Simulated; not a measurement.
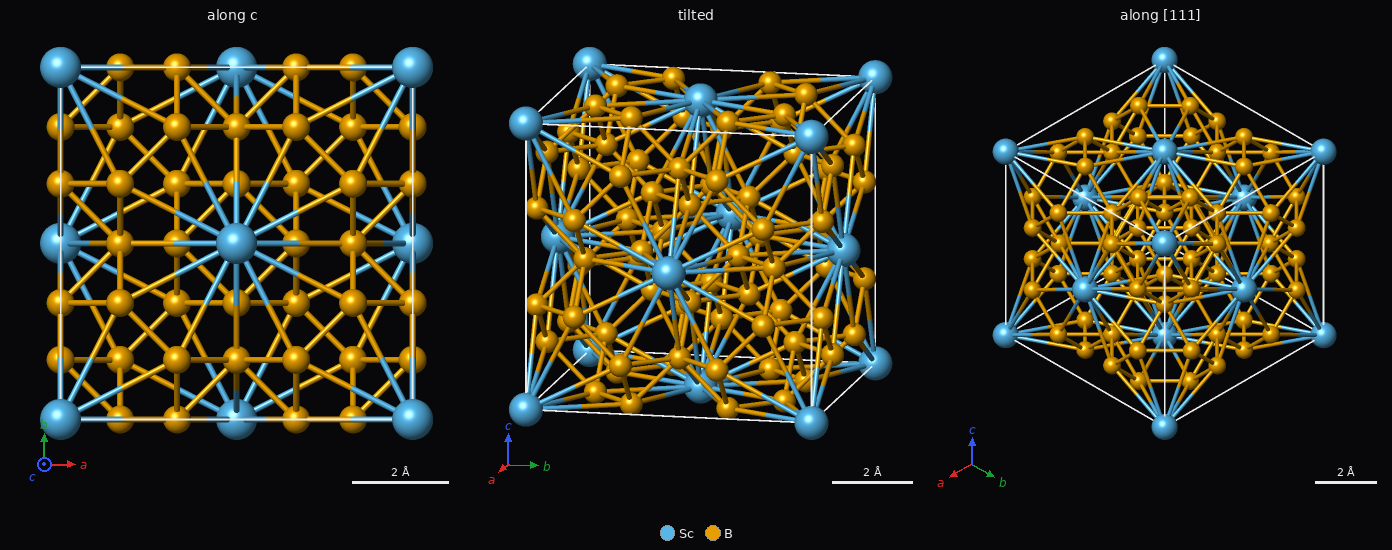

The figure gives a ball-and-stick picture of the atoms, viewed along the c axis, slightly off an axis and along [111]. The conventional unit cell is drawn as a box.

Treated as bonds: B–B up to 1.95 Å, B–Sc up to 3.30 Å (cut-off distances).

The composition is ScB12.

Give the coordination environment of B.

Answer. Five B and two Sc (about 1.7 to 1.8 Å to B, 2.8 Å to Sc).

How do the bonded atoms link up through the crystal?

Answer. The bonds build a three-dimensional framework.

The model was built from a structure as deposited in the Crystallography Open Database. The atoms were relaxed in a fixed cell with DFT, PBE, plane-wave PAW, scalar-relativistic.

Timing: the run behind this (13 atoms in its input) took 22 s of wall time on one thread of Arm Neoverse V1. The host was shared, so the time is rough. The program was a development build.
